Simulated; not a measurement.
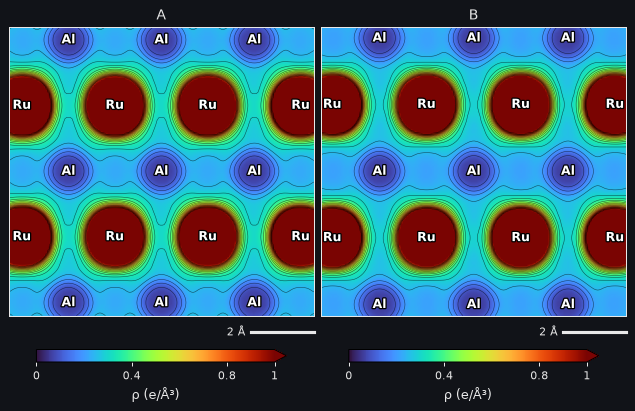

AlRu. The valence charge density (pseudo) of two cells that differ in size, on the (011̄) plane of each (indices in the axes of the calculation cell), at one length scale and on one colour scale: B has 13.2 Å³ an atom and A 12.7.

Level of theory: DFT, PBEsol, PAW with the program's default frozen-core files, scalar-relativistic; relaxation of cell and atoms.

The density is the valence pseudo-density of a PAW calculation; it isn't the true density close to the nuclei.

The larger cell:

```
Al Ru
1.0
     2.97683    0.00000    0.00000
     0.00000    2.97683    0.00000
     0.00000    0.00000    2.97683
Al Ru
1 1
Direct
  0.00000 0.00000 0.00000
  0.50000 0.50000 0.50000
```

The smaller cell: a = 2.936 Å, b = 2.936 Å, c = 2.936 Å, α = 90.00°, β = 90.00°, γ = 90.00°.

### What changes from the larger cell to the smaller?

From the larger cell to the smaller, Al–Ru goes from 2.58 to 2.54 Å, and the density at its midpoint from 0.37 to 0.39 e/Å³; the pressure goes from 0.0 to 10 GPa.

Time and hardware: of two timed runs behind this (PBEsol relaxation; inputs of 2 atoms), the shorter took 14 s of wall time and the longer 17 s, on one thread of Arm Neoverse V1. The hosts were shared with other jobs. The program was a development build.
